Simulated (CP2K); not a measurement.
## Energy of CdO2 along an even scaling of the cell

System: CdO2 (P-3m1, 3 atoms in the cell).
Method: Kohn-Sham DFT of a periodic cell, PBE, GTH-PBE with UZH-TZVP basis, no spin polarisation (CP2K 2026.2).

The 6 runs differ only in the geometry, by an even scaling of the cell at fixed fractional positions. The structure derives from a Materials Project entry.

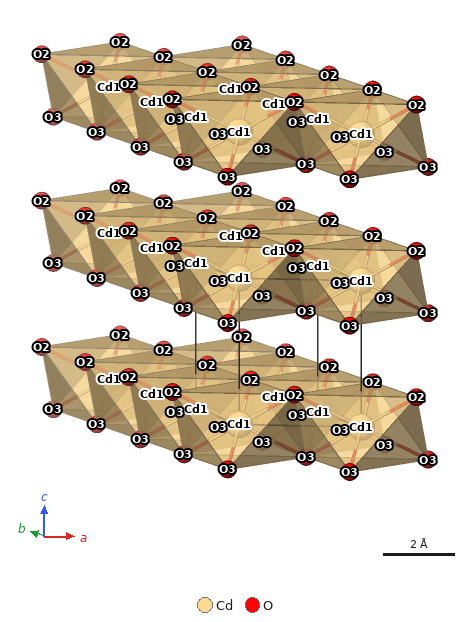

Figure 1. The structure of run 4 (polyhedral view of the cell of the calculation, repeated 1 × 3 × 2, seen slightly off an axis; polyhedra are completed across the faces of the cell; atoms are numbered from 1 in the order of the input).

**Input of run 4**
```
&GLOBAL
  PROJECT cdo2_eos
  RUN_TYPE ENERGY_FORCE
  PRINT_LEVEL LOW
&END GLOBAL
&FORCE_EVAL
  METHOD QS
  STRESS_TENSOR ANALYTICAL
  &DFT
    BASIS_SET_FILE_NAME BASIS_MOLOPT_UZH
    POTENTIAL_FILE_NAME POTENTIAL_UZH
    WFN_RESTART_FILE_NAME previous-RESTART.kp
    &MGRID
      CUTOFF 600
      REL_CUTOFF 60
      NGRIDS 5
    &END MGRID
    &QS
      METHOD GPW
      EPS_DEFAULT 1.0E-10
    &END QS
    &KPOINTS
      SCHEME MONKHORST-PACK 9 9 7
      GAMMA_CENTERED T
      SYMMETRY T
      SYMMETRY_BACKEND SPGLIB
    &END KPOINTS
    &SCF
      SCF_GUESS RESTART
      EPS_SCF 1.0E-6
      MAX_SCF 100
      ADDED_MOS 12
      CHOLESKY OFF
      EPS_EIGVAL 1.0E-7
      &DIAGONALIZATION ON
        ALGORITHM STANDARD
      &END DIAGONALIZATION
      &MIXING ON
        METHOD BROYDEN_MIXING
        ALPHA 0.4
        BETA 1.5
        NBUFFER 8
      &END MIXING
      &SMEAR ON
        METHOD FERMI_DIRAC
        ELECTRONIC_TEMPERATURE 580.23
      &END SMEAR
    &END SCF
    &XC
      &XC_FUNCTIONAL
        &GGA_X_PBE
        &END GGA_X_PBE
        &GGA_C_PBE
        &END GGA_C_PBE
      &END XC_FUNCTIONAL
    &END XC
    &PRINT
      &KPOINTS ON
      &END KPOINTS
      &MULLIKEN ON
      &END MULLIKEN
      &MO ON
        ENERGIES T
        OCCUPATION_NUMBERS T
        &EACH
          QS_SCF 0
        &END EACH
        ADD_LAST NUMERIC
      &END MO
    &END PRINT
  &END DFT
  &SUBSYS
    &CELL
      A 3.4992516350 0.0000000000 0.0000000000
      B -1.7496258175 3.0304408101 0.0000000000
      C 0.0000000000 0.0000000000 4.1755475026
      PERIODIC XYZ
    &END CELL
    &COORD
      Cd  0.0000000000 0.0000000000 0.0000000000
      O   -0.0000000002 2.0202938735 1.0197480355
      O   1.7496258177 1.0101469366 3.1557994671
    &END COORD
    &KIND Cd
      BASIS_SET TZVP-MOLOPT-PBE-GTH-q12
      POTENTIAL GTH-PBE-q12
    &END KIND
    &KIND O
      BASIS_SET TZVP-MOLOPT-PBE-GTH-q6
      POTENTIAL GTH-PBE-q6
    &END KIND
    &PRINT
      &ATOMIC_COORDINATES ON
      &END ATOMIC_COORDINATES
      &CELL ON
      &END CELL
      &SYMMETRY ON
      &END SYMMETRY
    &END PRINT
  &END SUBSYS
  &PRINT
    &FORCES ON
    &END FORCES
    &STRESS_TENSOR ON
    &END STRESS_TENSOR
  &END PRINT
&END FORCE_EVAL
```

Command:
```bash
OMP_NUM_THREADS=1 cp2k.psmp -i cdo2_eos.inp -o cdo2_eos.out
```

Lattice vectors (Å) and fractional positions of run 4:
```
   3.499252    0.000000    0.000000
  -1.749626    3.030441    0.000000
   0.000000    0.000000    4.175548
Cd  0.000000  0.000000  0.000000
O   0.333333  0.666667  0.244219
O   0.666667  0.333333  0.755781
```

Run 5 differs from it as follows:
```diff
-      A 3.4992516350 0.0000000000 0.0000000000
-      B -1.7496258175 3.0304408101 0.0000000000
-      C 0.0000000000 0.0000000000 4.1755475026
+      A 3.5219746850 0.0000000000 0.0000000000
+      B -1.7609873425 3.0501195486 0.0000000000
+      C 0.0000000000 0.0000000000 4.2026622072
-      O   -0.0000000002 2.0202938735 1.0197480355
-      O   1.7496258177 1.0101469366 3.1557994671
+      O   -0.0000000002 2.0334130325 1.0263699616
+      O   1.7609873427 1.0167065161 3.1762922456
```

**Results, with one run withheld**

```tsv
run	volume per atom (Å³)	free energy per atom, from the lowest run given (meV)	pressure (GPa)
1	13.602	0.98	1.57
2	13.891	0.00	−0.52
3	14.181	2.65	−2.37
4	14.760	16.95	−5.42
5	15.049	?	?
6	15.338	40.98	−7.78
```

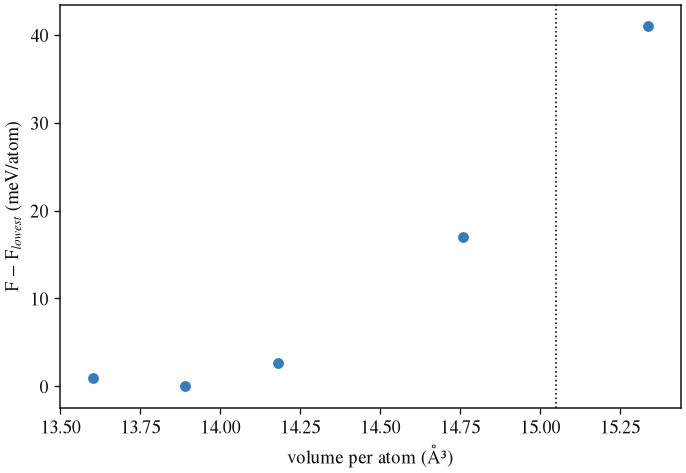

Figure 2. Free energy per atom of the runs given; the dotted line marks run 5.

What should run 5 give?

A cubic polynomial in V^(−2/3) (the Birch–Murnaghan form), fitted to the 5 runs given, misses them by at most 0.01 meV per atom. With x = V^(−2/3) − 0.16948 Å⁻², it reads F = 5.2923 − 2567.4 x + 3.0121e+05 x² + 1.0534e+06 x³ (meV per atom). At run 5 it gives 27.91 meV per atom, and the run itself gives 27.90. The slope of the fit gives a pressure −dF/dV of −6.69 GPa there, and the run prints −6.68 GPa. The fit has its minimum at 13.819 Å³ per atom, where V d²F/dV² gives 97.7 GPa. Cell shape and fractional positions are held, so this is the stiffness under even scaling; the relaxed bulk modulus wasn't computed and can be far lower in a crystal of layers, chains or molecules like this one.

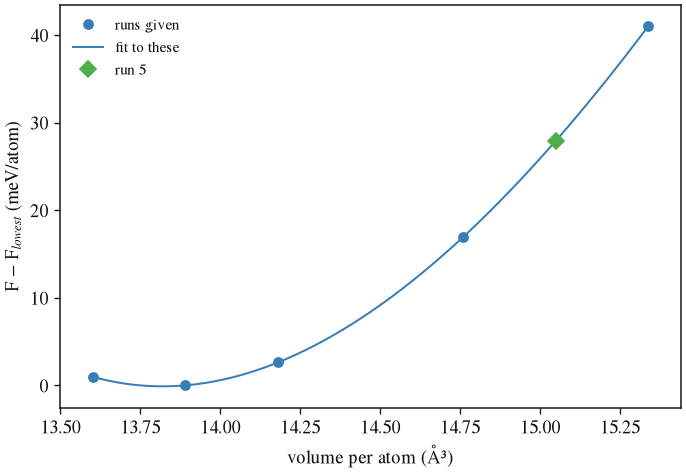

Figure 3. The fit and the withheld run.

**Some lines of the output (run 5)**
```
[...]
 CELL| Volume [angstrom^3]:                                            45.146863
 CELL_REF| Volume [angstrom^3]:                                        45.146863
                        Smear method:                                FERMI_DIRAC
  Step     Update method      Time    Convergence         Total energy    Change
  Fermi energy:                                                 0.07249954721533
  Total energy:                                               -77.98314416412869
  Total energy (extrapolated to T->0):                        -77.98234215299993
 MO| E(Fermi):            0.072500 a.u.          1.972813 eV
```

Timing: 6 timed runs behind this (PBE single point; inputs of 3 atoms) needed 71 to 82 s of wall time each (median 76 s), on one thread of Arm Neoverse N1. The hosts were shared with other jobs, which can slow a run.
